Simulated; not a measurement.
Consider TiAl.

```
CELL_PARAMETERS angstrom
2.82320 0.00000 0.00000
0.00000 2.82320 0.00000
0.00000 0.00000 4.07344
ATOMIC_POSITIONS crystal
Ti 0.00000 0.00000 0.00000
Al 0.50000 0.50000 0.50000
```

Space group P4/mmm; a structure taken from a database or generated by program, which may or may not match a known phase; computed without spin polarisation.

All numbers below come from DFT PBE, scalar-relativistic, plane waves, PAW.

### What will maps of the valence pseudo-density and electron localisation function show?

Ti–Al (2.85 Å): ρ is about 0.2 e/Å³ halfway; the ELF is about 0.35 at the midpoint.

### Does the calculation give a band gap?

It is metallic or semimetallic at this level of theory: no gap opens.

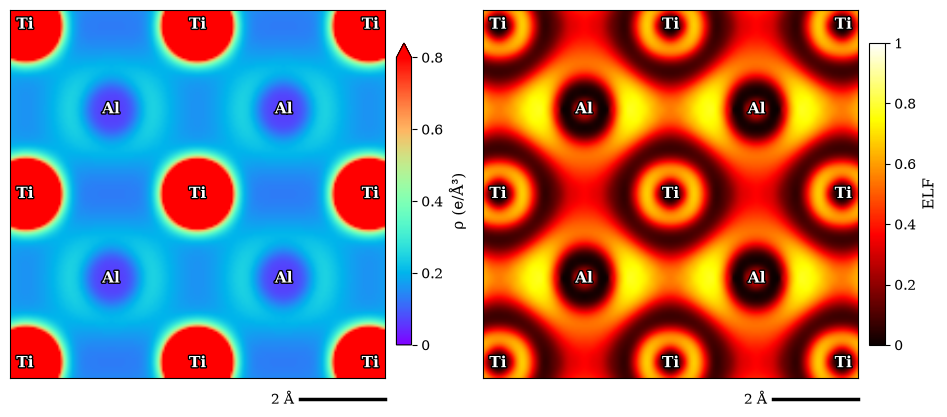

Computed valence pseudo-density and electron localisation function on the (110) plane of the conventional cell, in this order. 

Core electrons are frozen (PAW), and the valence fields are smoothed inside the atomic spheres.

The PBE cell relaxation behind this (2 atoms in its input) took 87 s (wall time) on one thread of Intel Xeon at 2.7 GHz, with a peak memory of 0.54 GiB. Command: `dft run input.yaml --threads 1 --pin off --max-ram 2560MiB --backend cpu --events-out ev --progress --plain --runs-dir out`. The host was shared, and the program was a development build.
